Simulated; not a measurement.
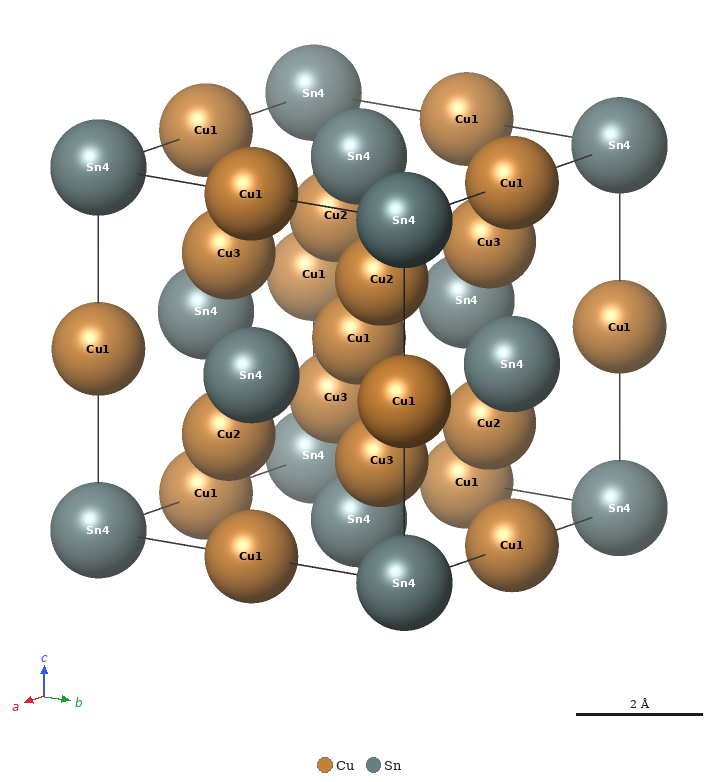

Figure 1. The input geometry of run A (spheres-only view of the cell 4 times as large as that of the calculation, set on its symmetry axes, seen at an oblique angle; atoms are numbered from 1 in the order of the input).

## Two runs on Cu$_{3}$Sn

System: Cu$_{3}$Sn (Fm-3m, 4 atoms in the cell).
Method of run A: DFT, r2SCAN, plane waves, PAW, Ueff = 1 eV on Cu d, no spin polarisation.

The structure derives from a Materials Project entry. Text and figures count atoms from 1; the logs count them from 0 in places.

Input, run A:
```yaml
crystal:
  lattice:
    - [0.0, 2.9785355317, 2.9785355317]
    - [2.9785355317, 0.0, 2.9785355317]
    - [2.9785355317, 2.9785355317, 0.0]
  atoms:
    - { symbol: Cu, position: [0.5, 0.5, 0.5] }
    - { symbol: Cu, position: [0.75, 0.75, 0.75] }
    - { symbol: Cu, position: [0.25, 0.25, 0.25] }
    - { symbol: Sn, position: [0.0, 0.0, 0.0] }
basis:
  ecutwfc: 500
kpoints:
  mp_grid: { grid: [12, 12, 12] }
hamiltonian:
  xc: r2scan
  hubbard: { sites: [{ species: Cu, l: d, u_eff: 1.0 }], double_counting: fll }
scf:
  occupations: { method: gaussian, width: 0.1 }
output:
  forces: true
  eigenvalues: true
  stress: true
```

Command:
```bash
dft run input.yaml --threads 1 --pin off --max-ram 2560MiB --backend cpu --events-out ev --progress --plain --runs-dir out
```

Hardware: 1 thread of Intel Xeon @ 2.50GHz (Skylake/Cascade Lake), 32 GiB of memory available, shared host.

Output, shortened to warnings, some set-up lines, iterations and results (run A):
```
Basis set: ecut = 500 eV, 1363 PW (Γ), exchange–correlation on 128×128×128 points (64 copies of the dense FFT grid, shifted against one another)
Symmetry: 48 space group operations
k-points: 72 of 1728
Initial density: superposition of atomic densities (chi_scale 0.1, normalization cell, long waves kept (reshape's long-wave potential 0.00 eV rms))
[...]
SCF iter   1: F=—  HF=-25932.824615 eV  |F-HF|=—  |Δ(HF+E_count)|=         —  Δρ=1.45e-1  dr2=7.46e0  dr2_τ=2.51e-2  ethr=3.10e-3  ⟨swp⟩=6.0  Hψ=10613  notcnv=0  defer=20
SCF iter   2: F=—  HF=-25931.988905 eV  |F-HF|=—  |Δ(HF+E_count)|=   8.36e-1  Δρ=5.32e-2  dr2=4.75e-1  dr2_τ=6.82e-2  ethr=3.10e-3  ⟨swp⟩=3.0  Hψ=6827  notcnv=0  defer=153
SCF iter   3: F=—  HF=-25931.645337 eV  |F-HF|=—  |Δ(HF+E_count)|=   3.44e-1  Δρ=3.61e-2  dr2=5.91e-1  dr2_τ=3.25e-3  ethr=6.69e-4  ⟨swp⟩=2.9  Hψ=6753  notcnv=0  defer=153
SCF iter   4: F=—  HF=-25931.580739 eV  |F-HF|=—  |Δ(HF+E_count)|=   6.46e-2  Δρ=1.20e-2  dr2=6.29e-2  dr2_τ=1.34e-3  ethr=6.69e-4  ⟨swp⟩=2.4  Hψ=4827  notcnv=0  defer=151
SCF iter   5: F=—  HF=-25931.631013 eV  |F-HF|=—  |Δ(HF+E_count)|=   5.03e-2  Δρ=1.86e-2  dr2=1.04e-1  dr2_τ=8.12e-4  ethr=8.85e-5  ⟨swp⟩=2.0  Hψ=6030  notcnv=0  defer=151  …
SCF iter   6: F=—  HF=-25931.611880 eV  |F-HF|=—  |Δ(HF+E_count)|=   1.91e-2  Δρ=2.41e-3  dr2=2.22e-3  dr2_τ=5.79e-5  ethr=8.85e-5  ⟨swp⟩=2.0  Hψ=6341  notcnv=0  defer=148
SCF iter   7: F=—  HF=-25931.613027 eV  |F-HF|=—  |Δ(HF+E_count)|=   1.15e-3  Δρ=1.14e-3  dr2=4.94e-4  dr2_τ=2.77e-6  ethr=3.13e-6  ⟨swp⟩=2.0  Hψ=4702  notcnv=0  defer=148
SCF iter   8: F=—  HF=-25931.613210 eV  |F-HF|=—  |Δ(HF+E_count)|=   1.84e-4  Δρ=1.80e-4  dr2=2.33e-5  dr2_τ=1.50e-7  ethr=6.96e-7  ⟨swp⟩=2.1  Hψ=4122  notcnv=0  defer=148
SCF iter   9: F=—  HF=-25931.613222 eV  |F-HF|=—  |Δ(HF+E_count)|=   1.14e-5  Δρ=1.25e-4  dr2=6.43e-6  dr2_τ=3.02e-8  ethr=3.29e-8  ⟨swp⟩=2.0  Hψ=4599  notcnv=0  defer=148
SCF iter  10: F=—  HF=-25931.613221 eV  |F-HF|=—  |Δ(HF+E_count)|=   8.27e-7  Δρ=2.23e-5  dr2=2.85e-7  dr2_τ=2.78e-9  ethr=9.05e-9  ⟨swp⟩=2.4  Hψ=4302  notcnv=0  defer=148
SCF iter  11: F=—  HF=-25931.613221 eV  |F-HF|=—  |Δ(HF+E_count)|=  3.64e-10  Δρ=1.71e-5  dr2=1.09e-7  dr2_τ=5.47e-10  ethr=1.41e-10  ⟨swp⟩=9.3  Hψ=13901  notcnv=0
SCF iter  12: F=—  HF=-25931.613221 eV  |F-HF|=—  |Δ(HF+E_count)|=   2.68e-8  Δρ=2.03e-5  dr2=1.41e-7  dr2_τ=9.86e-10  ethr=1.41e-10  ⟨swp⟩=4.6  Hψ=10520  notcnv=0
SCF iter  13: F=-25931.613221 eV  HF=-25931.613221 eV  |F-HF|=1.59e-8  |Δ(HF+E_count)|=   3.67e-8  Δρ=5.80e-6  dr2=1.04e-8  dr2_τ=1.64e-10  ethr=1.41e-10  ⟨swp⟩=2.2  Hψ=11330 …
SCF 1 converged in 13 iterations: F = -25931.613221 eV  dr2 = 1.04e-8
SCF converged after 13 iterations
Free energy (F): -25931.613221 eV
Harris-Foulkes:  -25931.613221 eV  (|F-HF|=1.59e-8)
Internal energy: -25931.610590 eV  (E = F + TS)
E sigma→0 (E₀):  -25931.611906 eV
Entropy (-TS):   -0.002631 eV (-0.658 meV/atom)
Fermi energy:    17.807242 eV
--- Per-component energies (eV) ---
  E_band       = -1143.519508
  E_kinetic    = 1092.884298
  E_local      = -13295.045069  (includes V_loc(G=0)·N_el)
  E_nonlocal   = 1168.329745
  E_hartree    = 6108.482656
  E_xc         = -626.444322
  E_vxc        = -479.582083  (∫ρ·V_xc dr)
  E_hubbard    = 0.290626  (on-site DFT+U / exact-exchange correction)
  E_vhub       = -14.121325  (the Hubbard potential's part of the band-sum identity)
  E_paw        = -9210.112993  (= ΣΔE_a)
  E_vpaw       = -1866.528510  (= ΣTr[D̂ρ^β])
  E_aug_tail   = 0.000428  (compensation charges beyond the density's cutoff)
  E_vtau       = 33.573040  (kinetic-family band-sum trace: ∫τ·v_τ [+ j·A + Jᵃ·Aᵃ] dr)
  E_ewald      = -11169.827956
  E_core_change = -0.168004  (= ΣΔE_core)
  E_smearing   = -0.002631  (= −TS)
  E_closure    = -0.000000  (closes the sum)
  Σ components = -25931.613221   (vs F -25931.613221, Δ=0.00e0)
--- Forces (eV/Å), atoms counted from 1 ---
  atom   1  Cu     0.00000000    -0.00000000    -0.00000000
  atom   2  Cu     0.00000000     0.00000000     0.00000000
  atom   3  Cu     0.00000000    -0.00000000    -0.00000000
  atom   4  Sn    -0.00000000     0.00000000     0.00000000
  max |Σ_I F_I| component: 1.27e-17 eV/Å
--- Stress (GPa, compression-positive) ---
        9.342150       0.000000      -0.000000
       -0.000000       9.342150       0.000000
       -0.000000      -0.000000       9.342150
  P = ⅓ Tr σ = 9.3422 GPa (93.422 kbar)
Occupation matrices written to [file]
```

The input of run B differs as follows (lines with − go, lines with + come):
```diff
-  hubbard: { sites: [{ species: Cu, l: d, u_eff: 1.0 }], double_counting: fll }
```

What does this change do to the results?

The total energies belong to different models, so their difference says nothing on which is more stable or more accurate. The pressure goes from 9.34 to 9.11 GPa. The SCF takes 8 iterations against 13. On the same kind of shared host run B took about 0.55 times as long. The two runs start from different initial densities, which also moves the count.

Output, shortened to warnings, some set-up lines, iterations and results (run B):
```
Basis set: ecut = 500 eV, 1363 PW (Γ), exchange–correlation on 128×128×128 points (64 copies of the dense FFT grid, shifted against one another)
Symmetry: 48 space group operations
k-points: 72 of 1728
Initial density: superposition of atomic densities (neutral atoms: chi_scale 0, normalization atom), corrected by the library's trained network
[...]
SCF iter   1: F=—  HF=-25931.978528 eV  |F-HF|=—  |Δ(HF+E_count)|=         —  Δρ=3.56e-2  dr2=3.85e-1  dr2_τ=4.74e-3  ethr=1.77e-3  ⟨swp⟩=6.0  Hψ=11143  notcnv=0  defer=30
SCF iter   2: F=—  HF=-25932.057547 eV  |F-HF|=—  |Δ(HF+E_count)|=   7.90e-2  Δρ=4.07e-2  dr2=5.42e-1  dr2_τ=3.78e-3  ethr=5.43e-4  ⟨swp⟩=2.1  Hψ=6353  notcnv=0  defer=148
SCF iter   3: F=—  HF=-25931.916538 eV  |F-HF|=—  |Δ(HF+E_count)|=   1.41e-1  Δρ=3.49e-3  dr2=4.17e-3  dr2_τ=8.45e-5  ethr=5.43e-4  ⟨swp⟩=2.0  Hψ=4879  notcnv=0  defer=148
SCF iter   4: F=—  HF=-25931.922572 eV  |F-HF|=—  |Δ(HF+E_count)|=   6.03e-3  Δρ=1.10e-2  dr2=4.50e-2  dr2_τ=1.50e-4  ethr=5.88e-6  ⟨swp⟩=2.0  Hψ=6130  notcnv=0  defer=93
SCF iter   5: F=—  HF=-25931.914765 eV  |F-HF|=—  |Δ(HF+E_count)|=   7.81e-3  Δρ=1.01e-3  dr2=4.62e-4  dr2_τ=5.32e-6  ethr=5.88e-6  ⟨swp⟩=2.0  Hψ=5858  notcnv=0  defer=95
SCF iter   6: F=—  HF=-25931.914694 eV  |F-HF|=—  |Δ(HF+E_count)|=   7.06e-5  Δρ=1.67e-4  dr2=1.45e-5  dr2_τ=1.28e-7  ethr=6.51e-7  ⟨swp⟩=1.5  Hψ=3721  notcnv=0  defer=95
SCF iter   7: F=—  HF=-25931.914702 eV  |F-HF|=—  |Δ(HF+E_count)|=   7.57e-6  Δρ=8.91e-5  dr2=2.18e-6  dr2_τ=2.64e-8  ethr=2.04e-8  ⟨swp⟩=2.0  Hψ=4579  notcnv=0  defer=37
SCF iter   8: F=-25931.914702 eV  HF=-25931.914702 eV  |F-HF|=1.36e-9  |Δ(HF+E_count)|=   1.73e-7  Δρ=8.72e-6  dr2=1.72e-8  dr2_τ=8.35e-10  ethr=1.41e-10  ⟨swp⟩=5.7  Hψ=13341 …
SCF 1 converged in 8 iterations: F = -25931.914702 eV  dr2 = 1.72e-8
SCF converged after 8 iterations
Free energy (F): -25931.914702 eV
Harris-Foulkes:  -25931.914702 eV  (|F-HF|=1.36e-9)
Internal energy: -25931.912141 eV  (E = F + TS)
E sigma→0 (E₀):  -25931.913421 eV
Entropy (-TS):   -0.002560 eV (-0.640 meV/atom)
Fermi energy:    17.883519 eV
--- Per-component energies (eV) ---
  E_band       = -1134.944160
  E_kinetic    = 1092.151308
  E_local      = -13285.456817  (includes V_loc(G=0)·N_el)
  E_nonlocal   = 1164.667780
  E_hartree    = 6100.341247
  E_xc         = -626.676696
  E_vxc        = -479.959686  (∫ρ·V_xc dr)
  E_paw        = -9206.943431  (= ΣΔE_a)
  E_vpaw       = -1860.633189  (= ΣTr[D̂ρ^β])
  E_aug_tail   = 0.000428  (compensation charges beyond the density's cutoff)
  E_vtau       = 33.614115  (kinetic-family band-sum trace: ∫τ·v_τ [+ j·A + Jᵃ·Aᵃ] dr)
  E_ewald      = -11169.827956
  E_core_change = -0.168004  (= ΣΔE_core)
  E_smearing   = -0.002560  (= −TS)
  E_closure    = 0.000000  (closes the sum)
  Σ components = -25931.914702   (vs F -25931.914702, Δ=0.00e0)
--- Forces (eV/Å), atoms counted from 1 ---
  atom   1  Cu     0.00000000    -0.00000000    -0.00000000
  atom   2  Cu    -0.00000000     0.00000000    -0.00000000
  atom   3  Cu     0.00000000     0.00000000    -0.00000000
  atom   4  Sn    -0.00000000     0.00000000    -0.00000000
  max |Σ_I F_I| component: 4.63e-18 eV/Å
--- Stress (GPa, compression-positive) ---
        9.107519       0.000000       0.000000
       -0.000000       9.107519      -0.000000
        0.000000       0.000000       9.107519
  P = ⅓ Tr σ = 9.1075 GPa (91.075 kbar)
```

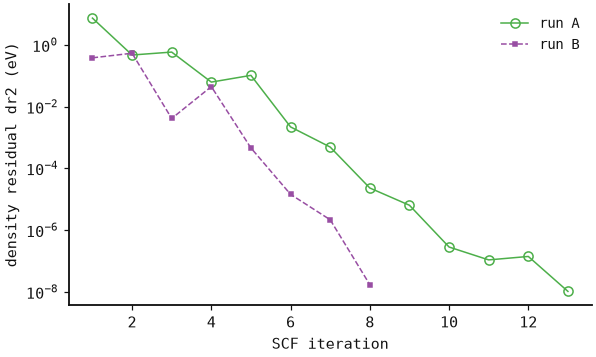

Figure 2. Convergence of the two runs: density residual dr2 against the SCF iteration. Run A takes 13 iterations in all, and run B takes 8.

The two runs side by side:

| quantity | run A | run B |
| --- | --- | --- |
| outcome | converged | converged |
| free energy per atom (eV) | −6482.9033 | −6482.9787 |
| energy per atom, smearing taken to zero (eV) | −6482.9030 | −6482.9784 |
| gap on the mesh (eV) | 0.00 | 0.00 |
| pressure (GPa) | 9.34 | 9.11 |
| largest force (eV/Å) | 0.000 | 0.000 |
| SCF iterations | 13 | 8 |
| irreducible k-points | 72 | 72 |
| plane waves at Γ | 1363 | 1363 |
| wall time (shared host) | 33 s | 19 s |

For run A: The cell is under a pressure of 9.3 GPa at this level, so it is not at its equilibrium volume. For run B: The cell is under a pressure of 9.1 GPa at this level, so it is not at its equilibrium volume.
